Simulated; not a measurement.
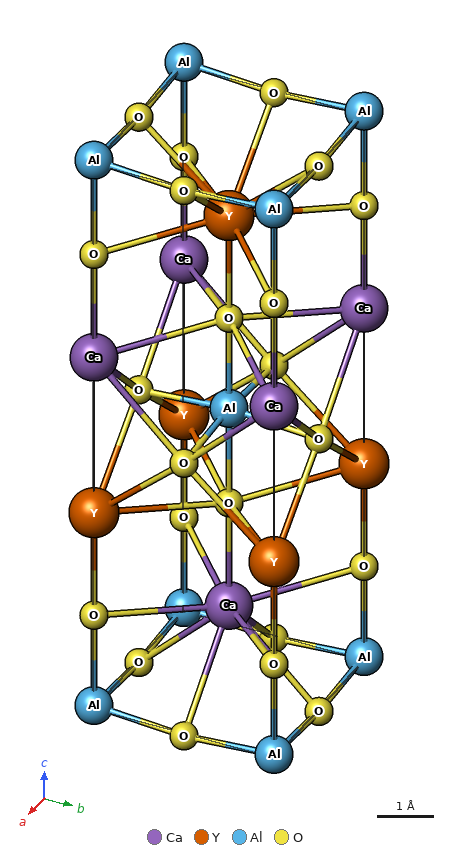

An orthographic ball-and-stick view of the structure, from a general direction. Thin lines show the conventional unit cell, with boundary atoms drawn in all their periodic places.

Edges and angles: a = 3.64 Å, b = 3.64 Å, c = 11.73 Å, α = 90.00°, β = 90.00°, γ = 90.00°.

Q: What is the formula unit?

A: CaYAlO4. The cell holds 2 Ca, 2 Y, 2 Al, 8 O, counting shared atoms by their share.

Q: State the lattice type.

A: Body-centred tetragonal.

Q: Which space group does it belong to?

A: I4mm (No. 107).

Q: Describe the environment of the Y atoms.

A: Nine O at about 2.2 to 2.6 Å.

Q: What do the bonds build: molecules, chains, layers or a framework?

A: The bonds build a three-dimensional framework.

The structure comes from a structure listed in the Materials Project. Earlier steps of the study may have refined or changed the cell and positions. It was run through an electronic-structure code as a DFT input.

The PBEsol phonon run behind this needed 13 min on 2 threads of AMD EPYC 7R13 (Zen 3), with a peak memory of 2.8 GiB. The host was shared, so the time is rough. The program was a development build.
